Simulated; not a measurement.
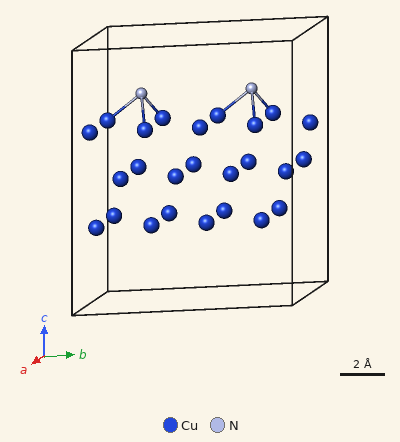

The structure as given in the input (ball-and-stick view of the 1 × 2 repeat of the cell, with the vacuum cut short, seen slightly off an axis). An atom can appear more than once, as a periodic image.

# Cu12N: geometry relaxation (part 1 of 2)

Cu12N (slab, 13 atoms in the cell), computed with DFT PBE, scalar-relativistic, plane waves, PAW, no spin polarisation.

The structure derives from an entry of the Crystallography Open Database. The input holds or restrains some coordinates.

**Input**
```yaml
crystal:
  lattice:
    - [5.1332392722, 0.0, 0.0]
    - [-2.5666196361, 4.4455156134, 0.0]
    - [0.0, 0.0, 19.6236283438]
  atoms:
    - { symbol: Cu, position: [0.3333333333, 0.1666666667, 0.2038359028] }
    - { symbol: Cu, position: [0.3333333333, 0.6666666667, 0.2038359028] }
    - { symbol: Cu, position: [0.8333333333, 0.1666666667, 0.2038359028] }
    - { symbol: Cu, position: [0.8333333333, 0.6666666667, 0.2038359028] }
    - { symbol: Cu, position: [0.1666666667, 0.3333333333, 0.308900249] }
    - { symbol: Cu, position: [0.1666666667, 0.8333333333, 0.308900249] }
    - { symbol: Cu, position: [0.6666666667, 0.3333333333, 0.308900249] }
    - { symbol: Cu, position: [0.6666666667, 0.8333333333, 0.308900249] }
    - { symbol: Cu, position: [0.0, 0.0, 0.4139717794] }
    - { symbol: Cu, position: [0.0, 0.5, 0.4139717794] }
    - { symbol: Cu, position: [0.5, 0.0, 0.4139717794] }
    - { symbol: Cu, position: [0.5, 0.5, 0.4139717794] }
    - { symbol: "N", position: [0.0833333333, 0.3333333333, 0.4794147637] }
basis:
  ecutwfc: 420
kpoints:
  mp_grid: { grid: [6, 6, 1] }
hamiltonian:
  xc: pbe
scf:
  occupations: { method: gaussian, width: 0.1 }
output:
  forces: true
  eigenvalues: true
relax:
  adjacent_minimum: "off"
  f_tol: 0.025
  max_steps: 16
  constraints:
    - { sites: [0, 1, 2, 3, 4, 5, 6, 7, 8, 9, 10, 11] }
    - { sites: [12], fix: xy }
efield:
  axis: 3
  dipole_correction: true
  ramp_width: 0.04
```

Run on 4 threads of Arm Neoverse V1, 24 GiB of memory available, shared host.

Run as:
```bash
dft run input.yaml --threads 4 --pin off --max-ram 12288MiB --backend cpu --events-out ev --progress --plain --runs-dir out
```

**The program's output**
```
Engine: dft, aarch64-unknown-linux-gnu
Pseudopotentials: kind: paw
Pseudopotential: Cu, paw, valence charge 19, recommended cutoff 420 eV (normal), Cu.paw
Pseudopotential: N, paw, valence charge 5, recommended cutoff 420 eV (normal), N.paw
Functional definition: PBE
  parameter kappa = 0.804
  parameter beta = 0.06672455060314922
  exchange = pbe_x(kappa = kappa, mu = beta*pi^2/3)
  correlation = pbe_c(beta = beta)
Crystal: 13 atoms, lattice volume = 447.809 Å³
Basis set: ecut = 420 eV, 8735 PW (Γ), exchange–correlation on 72×72×270 points (8 copies of the dense FFT grid, shifted against one another)
Bands: 140, of which v1, the nominal top of the filled ones, is band 117 counted from 1 (116 counted from 0)
Symmetry: 1 space group operations
Space group: P1 (ITA 1), of the structure as read, at distance tolerance 7.7e-5 Å
k-points: 20 of 36 (time reversal used)
Non-local potential: Cu, projectors of the file, l = 0: 3, l = 1: 2, l = 2: 3, l = 3: 1
Non-local potential: N, projectors of the file, l = 0: 2, l = 1: 2, l = 2: 1
PAW form: soft (Blöchl's): semilocal exchange-correlation on the pseudo side does not see the compensation charge
PAW one-centre angular grid: Cu, 590 points (default); XC on 64 Gauss nodes
PAW one-centre angular grid: N, 110 points (default); XC on 64 Gauss nodes
Initial density: superposition of atomic densities (neutral atoms: chi_scale 0, normalization atom), corrected by the library's trained network
Initial wavefunctions: pseudopotential atomic-orbital guess
Functional: x = pbe(κ = 0.804, μ = 0.2195149727645171), c = pbe(β = 0.06672455060314922)
SCF iter   1: F=—  HF=-79880.093287 eV  |F-HF|=—  |Δ(HF+E_count)|=         —  Δρ=3.75e-3  dr2=1.39e-1  ethr=1.77e-3  p=-0.168 e·Å  D=-6.81e-2 V/Å  ΔV_dip=1.34 eV  dr2_dipole=3.28e-2  V_vac-E_F(+/−)=5.95/4.62 eV  ⟨swp⟩=7.6  Hψ=11789  notcnv=0  defer=168
efield: sawtooth ramp at fractional position 0.8216 (placed from the atoms, in the widest stretch of the axis that holds none; the zero of the levels goes with the place), width 0.0400; the density the first Hamiltonian is built on has a dipole p = -0.168 e·Å; the dipole correction subtracts the counter field D = -6.81e-2 V/Å, which shifts the + side's vacuum level by +1.34 eV against the − side's; the planar-averaged density in the ramp window peaks in size at 6.7e-5 e/Å³
preconditioner: auto → LDOS  [metal: Δε(μ)=0.008 eV  Ē_g=8.257 eV  σ=0.100 eV  W_gap=0.05  n_scr=92 (ndim 8)  ℏωp=20.5 eV  f_vac=0.615  D(μ)=8.62/eV (n_scr^D=52)  β→1.0]
SCF iter   2: F=—  HF=-79880.119550 eV  |F-HF|=—  |Δ(HF+E_count)|=   2.63e-2  Δρ=4.54e-3  dr2=7.87e-2  ethr=5.96e-5  p=-0.177 e·Å  D=-7.17e-2 V/Å  ΔV_dip=1.41 eV  dr2_dipole=4.01e-3  V_vac-E_F(+/−)=6.13/4.72 eV  ⟨swp⟩=2.8  Hψ=6376  notcnv=0  defer=324
SCF iter   3: F=—  HF=-79880.109745 eV  |F-HF|=—  |Δ(HF+E_count)|=   9.81e-3  Δρ=2.32e-3  dr2=2.39e-2  ethr=3.38e-5  p=-0.178 e·Å  D=-7.18e-2 V/Å  ΔV_dip=1.41 eV  dr2_dipole=3.98e-3  V_vac-E_F(+/−)=6.12/4.71 eV  ⟨swp⟩=2.0  Hψ=4362  notcnv=0  defer=324
SCF iter   4: F=—  HF=-79880.107363 eV  |F-HF|=—  |Δ(HF+E_count)|=   2.38e-3  Δρ=9.15e-4  dr2=8.14e-3  ethr=1.02e-5  p=-0.177 e·Å  D=-7.15e-2 V/Å  ΔV_dip=1.40 eV  dr2_dipole=2.33e-3  V_vac-E_F(+/−)=6.12/4.72 eV  ⟨swp⟩=2.1  Hψ=3745  notcnv=0  defer=324
SCF iter   5: F=—  HF=-79880.107065 eV  |F-HF|=—  |Δ(HF+E_count)|=   2.98e-4  Δρ=7.63e-4  dr2=2.77e-3  ethr=3.49e-6  p=-0.176 e·Å  D=-7.10e-2 V/Å  ΔV_dip=1.39 eV  dr2_dipole=5.57e-4  V_vac-E_F(+/−)=6.13/4.74 eV  ⟨swp⟩=2.0  Hψ=3724  notcnv=0  defer=324
SCF iter   6: F=—  HF=-79880.106853 eV  |F-HF|=—  |Δ(HF+E_count)|=   2.12e-4  Δρ=2.04e-4  dr2=3.61e-4  ethr=1.19e-6  p=-0.175 e·Å  D=-7.09e-2 V/Å  ΔV_dip=1.39 eV  dr2_dipole=1.31e-4  V_vac-E_F(+/−)=6.14/4.75 eV  ⟨swp⟩=2.0  Hψ=3645  notcnv=0  defer=324
SCF iter   7: F=—  HF=-79880.106904 eV  |F-HF|=—  |Δ(HF+E_count)|=   5.12e-5  Δρ=2.00e-4  dr2=1.97e-4  ethr=1.55e-7  p=-0.174 e·Å  D=-7.04e-2 V/Å  ΔV_dip=1.38 eV  dr2_dipole=3.50e-5  V_vac-E_F(+/−)=6.14/4.76 eV  ⟨swp⟩=2.0  Hψ=3848  notcnv=0  defer=324
SCF iter   8: F=—  HF=-79880.106896 eV  |F-HF|=—  |Δ(HF+E_count)|=   7.93e-6  Δρ=7.88e-5  dr2=2.49e-5  ethr=8.44e-8  p=-0.174 e·Å  D=-7.02e-2 V/Å  ΔV_dip=1.38 eV  dr2_dipole=2.74e-7  V_vac-E_F(+/−)=6.14/4.76 eV  ⟨swp⟩=2.0  Hψ=3643  notcnv=0  defer=324
SCF iter   9: F=-79880.106898 eV  HF=-79880.106897 eV  |F-HF|=1.21e-6  |Δ(HF+E_count)|=   7.23e-7  Δρ=4.19e-5  dr2=8.58e-6  ethr=6.71e-9  p=-0.173 e·Å  D=-7.01e-2 V/Å  ΔV_dip=1.38 eV  dr2_dipole=3.55e-8  V_vac-E_F(+/−)=6.14/4.76 eV  ⟨swp⟩=16.4  Hψ=14624  notcnv=0
SCF 1 converged in 9 iterations: F = -79880.106898 eV  dr2 = 8.58e-6
  greatest PAW one-centre occupation: 1.000 electrons in one spin orbital (limit 2), on the Cu atom at site 10 (counted from 0), in its partial waves of l = 0
relax step   1: F+E_penalty+E_count = -79880.10689814 eV  Δ(F+E_penalty+E_count) = +0.000e0 eV  max|allowed force component| = 5.938e-1 eV/Å  Δτ_max = 0.0000 Å  (9 SCF iters, dr2 threshold 1.56e-5 eV, accepted)
Initial density: handed on by an earlier stage of this run
Initial wavefunctions: those handed on with the density
iter 1 solved again at ethr=8.16e-7 eV; its pass at ethr=3.10e-3 eV (dr2=1.90e-3 eV) is discarded
SCF iter   1: F=—  HF=-79880.113456 eV  |F-HF|=—  |Δ(HF+E_count)|=         —  Δρ=7.23e-4  dr2=1.89e-3  ethr=8.16e-7  p=-0.173 e·Å  D=-7.01e-2 V/Å  ΔV_dip=1.38 eV  dr2_dipole=1.24e-6  V_vac-E_F(+/−)=6.13/4.76 eV  ⟨swp⟩=2.0  Hψ=7974  notcnv=0  defer=100
efield: sawtooth ramp at fractional position 0.8216 (handed on by an earlier solve), width 0.0400; the density the first Hamiltonian is built on has a dipole p = -0.173 e·Å; the dipole correction subtracts the counter field D = -7.01e-2 V/Å, which shifts the + side's vacuum level by +1.38 eV against the − side's; the planar-averaged density in the ramp window peaks in size at 2.6e-5 e/Å³
preconditioner: auto → LDOS  [metal: Δε(μ)=0.011 eV  Ē_g=8.321 eV  σ=0.100 eV  W_gap=0.06  n_scr=92 (ndim 8)  ℏωp=20.5 eV  f_vac=0.615  D(μ)=8.60/eV (n_scr^D=52)  β→1.0]
SCF iter   2: F=—  HF=-79880.113092 eV  |F-HF|=—  |Δ(HF+E_count)|=   3.64e-4  Δρ=2.47e-4  dr2=3.13e-4  ethr=8.10e-7  p=-0.170 e·Å  D=-6.88e-2 V/Å  ΔV_dip=1.35 eV  dr2_dipole=4.50e-6  V_vac-E_F(+/−)=6.11/4.76 eV  ⟨swp⟩=2.0  Hψ=3854  notcnv=0  defer=100
SCF iter   3: F=—  HF=-79880.113160 eV  |F-HF|=—  |Δ(HF+E_count)|=   6.81e-5  Δρ=3.05e-4  dr2=3.08e-4  ethr=1.34e-7  p=-0.171 e·Å  D=-6.89e-2 V/Å  ΔV_dip=1.35 eV  dr2_dipole=5.15e-6  V_vac-E_F(+/−)=6.11/4.76 eV  ⟨swp⟩=2.1  Hψ=4583  notcnv=0  defer=100
SCF iter   4: F=—  HF=-79880.113108 eV  |F-HF|=—  |Δ(HF+E_count)|=   5.18e-5  Δρ=1.14e-4  dr2=5.91e-5  ethr=1.32e-7  p=-0.170 e·Å  D=-6.87e-2 V/Å  ΔV_dip=1.35 eV  dr2_dipole=1.33e-6  V_vac-E_F(+/−)=6.11/4.76 eV  ⟨swp⟩=2.0  Hψ=3985  notcnv=0  defer=100
SCF iter   5: F=-79880.113118 eV  HF=-79880.113123 eV  |F-HF|=5.28e-6  |Δ(HF+E_count)|=   1.53e-5  Δρ=5.54e-5  dr2=1.29e-5  ethr=9.46e-9  p=-0.170 e·Å  D=-6.87e-2 V/Å  ΔV_dip=1.35 eV  dr2_dipole=7.35e-7  V_vac-E_F(+/−)=6.11/4.76 eV  ⟨swp⟩=12.2  Hψ=13363  notcnv=0
SCF 2 converged in 5 iterations: F = -79880.113118 eV  dr2 = 1.29e-5
relax step   2: F+E_penalty+E_count = -79880.11311808 eV  Δ(F+E_penalty+E_count) = -6.220e-3 eV  max|allowed force component| = 3.822e-1 eV/Å  Δτ_max = 0.0127 Å  (5 SCF iters, dr2 threshold 2.20e-5 eV, accepted)
SCF iter   1: F=—  HF=-79880.118515 eV  |F-HF|=—  |Δ(HF+E_count)|=         —  Δρ=1.34e-3  dr2=6.66e-3  ethr=2.56e-5  p=-0.170 e·Å  D=-6.87e-2 V/Å  ΔV_dip=1.35 eV  dr2_dipole=1.55e-5  V_vac-E_F(+/−)=6.11/4.76 eV  ⟨swp⟩=2.0  Hψ=4896  notcnv=0  defer=277
efield: sawtooth ramp at fractional position 0.8216 (handed on by an earlier solve), width 0.0400; the density the first Hamiltonian is built on has a dipole p = -0.170 e·Å; the dipole correction subtracts the counter field D = -6.87e-2 V/Å, which shifts the + side's vacuum level by +1.35 eV against the − side's; the planar-averaged density in the ramp window peaks in size at 2.6e-5 e/Å³
preconditioner: auto → LDOS  [metal: Δε(μ)=0.008 eV  Ē_g=8.311 eV  σ=0.100 eV  W_gap=0.04  n_scr=92 (ndim 8)  ℏωp=20.5 eV  f_vac=0.615  D(μ)=8.53/eV (n_scr^D=52)  β→1.0]
SCF iter   2: F=—  HF=-79880.117193 eV  |F-HF|=—  |Δ(HF+E_count)|=   1.32e-3  Δρ=5.13e-4  dr2=1.27e-3  ethr=2.86e-6  p=-0.164 e·Å  D=-6.64e-2 V/Å  ΔV_dip=1.30 eV  dr2_dipole=2.20e-5  V_vac-E_F(+/−)=6.07/4.76 eV  ⟨swp⟩=2.0  Hψ=4596  notcnv=0  defer=301
SCF iter   3: F=—  HF=-79880.117484 eV  |F-HF|=—  |Δ(HF+E_count)|=   2.91e-4  Δρ=7.34e-4  dr2=1.63e-3  ethr=5.45e-7  p=-0.165 e·Å  D=-6.67e-2 V/Å  ΔV_dip=1.31 eV  dr2_dipole=9.88e-6  V_vac-E_F(+/−)=6.07/4.76 eV  ⟨swp⟩=3.0  Hψ=4896  notcnv=0  defer=301
SCF iter   4: F=—  HF=-79880.117230 eV  |F-HF|=—  |Δ(HF+E_count)|=   2.53e-4  Δρ=3.42e-4  dr2=4.24e-4  ethr=5.45e-7  p=-0.164 e·Å  D=-6.64e-2 V/Å  ΔV_dip=1.30 eV  dr2_dipole=1.99e-6  V_vac-E_F(+/−)=6.07/4.76 eV  ⟨swp⟩=2.0  Hψ=4770  notcnv=0  defer=301
SCF iter   5: F=—  HF=-79880.117224 eV  |F-HF|=—  |Δ(HF+E_count)|=   6.58e-6  Δρ=1.36e-4  dr2=7.90e-5  ethr=1.82e-7  p=-0.164 e·Å  D=-6.63e-2 V/Å  ΔV_dip=1.30 eV  dr2_dipole=5.83e-6  V_vac-E_F(+/−)=6.06/4.76 eV  ⟨swp⟩=2.9  Hψ=3883  notcnv=0  defer=301
SCF iter   6: F=—  HF=-79880.117237 eV  |F-HF|=—  |Δ(HF+E_count)|=   1.38e-5  Δρ=6.27e-5  dr2=2.10e-5  ethr=3.39e-8  p=-0.164 e·Å  D=-6.62e-2 V/Å  ΔV_dip=1.30 eV  dr2_dipole=2.37e-6  V_vac-E_F(+/−)=6.06/4.76 eV  ⟨swp⟩=2.7  Hψ=3925  notcnv=0  defer=301
SCF iter   7: F=-79880.117242 eV  HF=-79880.117248 eV  |F-HF|=6.25e-6  |Δ(HF+E_count)|=   1.10e-5  Δρ=3.65e-5  dr2=7.84e-6  ethr=3.92e-9  p=-0.164 e·Å  D=-6.63e-2 V/Å  ΔV_dip=1.30 eV  dr2_dipole=1.42e-6  V_vac-E_F(+/−)=6.06/4.76 eV  ⟨swp⟩=12.8  Hψ=13179  notcnv=0
SCF 3 converged in 7 iterations: F = -79880.117242 eV  dr2 = 7.84e-6
relax step   3: F+E_penalty+E_count = -79880.11724217 eV  Δ(F+E_penalty+E_count) = -4.124e-3 eV  max|allowed force component| = 2.108e-2 eV/Å  Δτ_max = 0.0227 Å  (7 SCF iters, dr2 threshold 9.13e-6 eV, accepted)
iter 1 solved again at ethr=3.38e-9 eV; its pass at ethr=3.10e-3 eV (dr2=7.88e-6 eV) is discarded
SCF iter   1: F=—  HF=-79880.117244 eV  |F-HF|=—  |Δ(HF+E_count)|=         —  Δρ=3.65e-5  dr2=7.87e-6  ethr=3.38e-9  p=-0.164 e·Å  D=-6.63e-2 V/Å  ΔV_dip=1.30 eV  dr2_dipole=1.43e-6  V_vac-E_F(+/−)=6.06/4.76 eV  ⟨swp⟩=1.0  Hψ=6600  notcnv=0
efield: sawtooth ramp at fractional position 0.8216 (handed on by an earlier solve), width 0.0400; the density the first Hamiltonian is built on has a dipole p = -0.164 e·Å; the dipole correction subtracts the counter field D = -6.63e-2 V/Å, which shifts the + side's vacuum level by +1.30 eV against the − side's; the planar-averaged density in the ramp window peaks in size at 2.6e-5 e/Å³
preconditioner: auto → LDOS  [metal: Δε(μ)=0.008 eV  Ē_g=8.309 eV  σ=0.100 eV  W_gap=0.05  n_scr=92 (ndim 8)  ℏωp=20.5 eV  f_vac=0.616  D(μ)=8.53/eV (n_scr^D=52)  β→1.0]
SCF iter   2: F=—  HF=-79880.117253 eV  |F-HF|=—  |Δ(HF+E_count)|=   8.76e-6  Δρ=7.88e-5  dr2=1.77e-5  ethr=3.38e-9  p=-0.164 e·Å  D=-6.63e-2 V/Å  ΔV_dip=1.30 eV  dr2_dipole=4.28e-7  V_vac-E_F(+/−)=6.07/4.76 eV  ⟨swp⟩=2.0  Hψ=4771  notcnv=0
SCF iter   3: F=—  HF=-79880.117250 eV  |F-HF|=—  |Δ(HF+E_count)|=   2.16e-6  Δρ=2.40e-5  dr2=1.95e-6  ethr=3.38e-9  p=-0.164 e·Å  D=-6.63e-2 V/Å  ΔV_dip=1.30 eV  dr2_dipole=1.01e-7  V_vac-E_F(+/−)=6.07/4.76 eV  ⟨swp⟩=2.0  Hψ=4651  notcnv=0
SCF iter   4: F=—  HF=-79880.117251 eV  |F-HF|=—  |Δ(HF+E_count)|=   7.32e-8  Δρ=2.05e-5  dr2=1.38e-6  ethr=8.39e-10  p=-0.164 e·Å  D=-6.64e-2 V/Å  ΔV_dip=1.30 eV  dr2_dipole=7.59e-8  V_vac-E_F(+/−)=6.07/4.76 eV  ⟨swp⟩=2.0  Hψ=4628  notcnv=0
SCF iter   5: F=-79880.117251 eV  HF=-79880.117250 eV  |F-HF|=4.18e-8  |Δ(HF+E_count)|=   4.07e-8  Δρ=3.71e-6  dr2=6.43e-8  ethr=4.29e-11  p=-0.164 e·Å  D=-6.64e-2 V/Å  ΔV_dip=1.30 eV  dr2_dipole=5.66e-10  V_vac-E_F(+/−)=6.07/4.76 eV  ⟨swp⟩=9.0  Hψ=14174  notcnv=0
SCF 4 converged in 5 iterations: F = -79880.117251 eV  dr2 = 6.43e-8
relax step   4: F+E_penalty+E_count = -79880.11725053 eV  Δ(F+E_penalty+E_count) = -8.355e-6 eV  max|allowed force component| = 2.129e-2 eV/Å  Δτ_max = 0.0000 Å  (5 SCF iters, accepted)
```

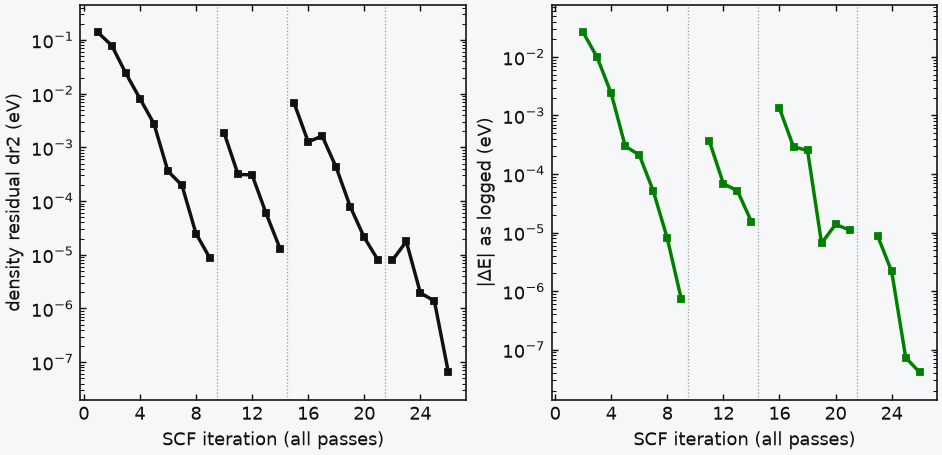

Convergence of the self-consistent field: density residual dr2 and size of the energy change against the SCF iteration. The dotted lines part the SCF passes of the relaxation: geometry steps, rejected trials and re-solves on a re-selected basis. The passes take 9, 5, 7 and 5 iterations.

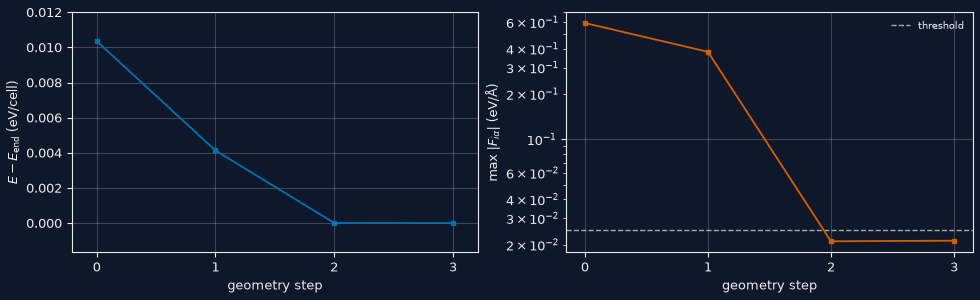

Progress of the restrained relaxation, step by step (the first geometry is step 0 here and step 1 in the log).

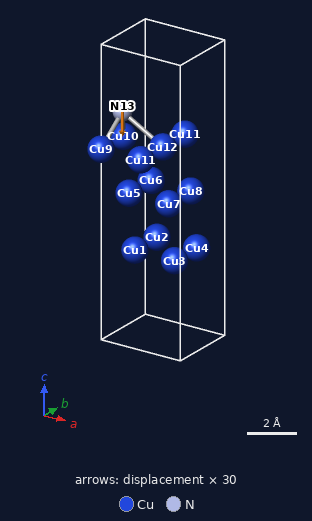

The starting structure with the displacements as orange arrows, magnified 30 times (ball-and-stick view of the cell of the calculation, with the vacuum cut short, seen slightly off an axis). The energy falls by 10.4 meV per cell of the calculation in 3 geometry steps. Largest force component left free by the constraints: 0.59 eV/Å at the start, 0.021 eV/Å at the end. N13 moves most: 0.035 Å. Cu stays in place. The lattice vectors keep their values. Among the contacts that change: Cu10–N13 1.712 → 1.685 Å, Cu9–N13 2.007 → 1.985 Å, Cu12–N13 2.264 → 2.244 Å. (Atoms are counted from 1 in the order of the input.)

```
SCF converged after 5 iterations
Free energy (F): -79880.117251 eV
Harris-Foulkes:  -79880.117250 eV  (|F-HF|=4.18e-8)
Internal energy: -79880.074608 eV  (E = F + TS)
E sigma→0 (E₀):  -79880.095929 eV
Entropy (-TS):   -0.042642 eV (-3.280 meV/atom)
Fermi energy:    1.871909 eV
Dipole field:    D = -0.066399 V/Å  (p = -0.164320 e·Å, saw-weighted, corrected)
Work function:   Φ+ = 6.0670 eV   Φ− = 4.7639 eV
Levels:          The Fermi level and band energies are counted from a zero that moves with the ramp; work functions are not
--- Per-component energies (eV) ---
  E_band       = -7721.404613
  E_kinetic    = 3716.679907
  E_local      = -384134.445182  (includes V_loc(G=0)·N_el)
  E_nonlocal   = 4733.539444
  E_hartree    = 187437.765417
  E_xc         = -1125.484319
  E_vxc        = -1450.326253  (∫ρ·V_xc dr)
  E_paw        = -20088.139635  (= ΣΔE_a)
  E_vpaw       = -5453.588726  (= ΣTr[D̂ρ^β])
  E_aug_tail   = 0.003401  (compensation charges beyond the density's cutoff)
  E_efield     = 0.005455  (sawtooth field / dipole correction)
  E_vefield    = -8.824422  (∫n·V_field dr)
  E_ewald      = 129580.000903
  E_smearing   = -0.042642  (= −TS)
  E_closure    = -0.000000  (closes the sum)
  Σ components = -79880.117251   (vs F -79880.117251, Δ=0.00e0)
```

Time and hardware: the PBE relaxation behind this (13 atoms in its input) took 2.4 min of wall time on 4 threads of Arm Neoverse V1. The machine was shared, so the time is rough. The program was a development build.
